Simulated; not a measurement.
System: SiMo₃, space group Pm-3n (No. 223).

Starting cell:
```xyz
16
Lattice="0.0000 -4.9065 0.0000 0.0000 0.0000 -4.9065 9.8129 0.0000 0.0000" Properties=species:S:1:pos:R:3 pbc="T T T"
Si    4.2931   -4.9065    0.0000
Si    9.1996   -4.9065    0.0000
Si    1.8399   -2.4532   -2.4532
Si    6.7464   -2.4532   -2.4532
Mo    0.6133   -4.9065   -2.4532
Mo    5.5198   -4.9065   -2.4532
Mo    1.8399   -1.2266    0.0000
Mo    6.7464   -1.2266    0.0000
Mo    3.0665    0.0000   -2.4532
Mo    7.9730    0.0000   -2.4532
Mo    1.8399   -3.6798   -4.9065
Mo    6.7464   -3.6798   -4.9065
Mo    9.1996   -2.4532   -1.2266
Mo    4.2931   -2.4532   -1.2266
Mo    9.1996   -2.4532   -3.6798
Mo    4.2931   -2.4532   -3.6798
```

How it was computed, with an electronic-structure code: rigid slide of a crystal across a plane by tilting cell vector c, one fault a cell, unrelaxed, by plane-wave density functional theory with PAW datasets, free energies less that of the undisturbed cell; scalar-relativistic. Level: PBE, no spin polarisation.

```json
{"setting": "wave cutoff", "value": "420 eV"}
{"setting": "k mesh", "value": "8×8×4"}
{"setting": "occupations", "value": "Gaussian"}
{"setting": "smearing width", "value": "0.15 eV"}
{"setting": "k shift", "value": "(0, 0, 0) (mesh steps)"}
{"setting": "start", "value": "relaxed"}
{"setting": "height of the cut", "value": "0 (fraction of cell vector c)"}
{"setting": "slip vector", "value": "(0, 1) (multiples of cell vectors a and b)"}
```

The points at slip 0.8 follow from computed ones by symmetry.

What does the calculation give for the fault energy and shear traction against slip? The slip takes the values 0.0, 0.1, 0.2, 0.3, 0.8.

The highest fault energy among the points, a lower bound to the barrier to rigid slip along this vector, is 9960 mJ/m² at slip 0.3; no local minimum, hence no metastable fault, shows among the points. The shear traction goes from 0 GPa at slip 0.0 to −88 GPa at 0.8, not monotonically, with a high of 178 GPa at 0.3.

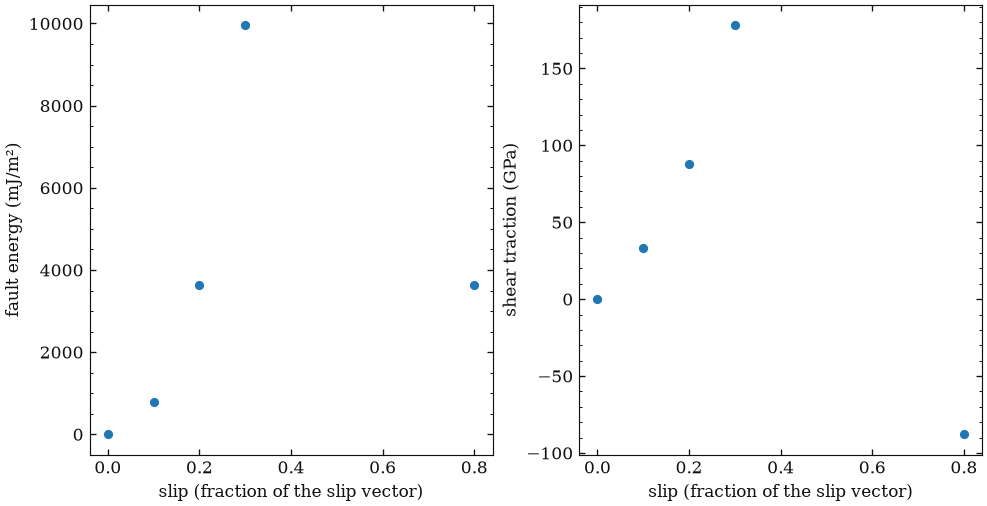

Note: atoms far too close at some points of the scan.

Timing: 4 of the runs behind this (PBE single point; inputs of 16 atoms) needed 36 s to 2.5 min of wall time each, on 2 threads of virtual AMD Turin (Zen 5). Launch command: `dft run input.yaml --threads 2 --pin off --max-ram 5120MiB --backend cpu --events-out ev --progress --plain --runs-dir out`. The hosts were shared with other jobs. The program was a development build.
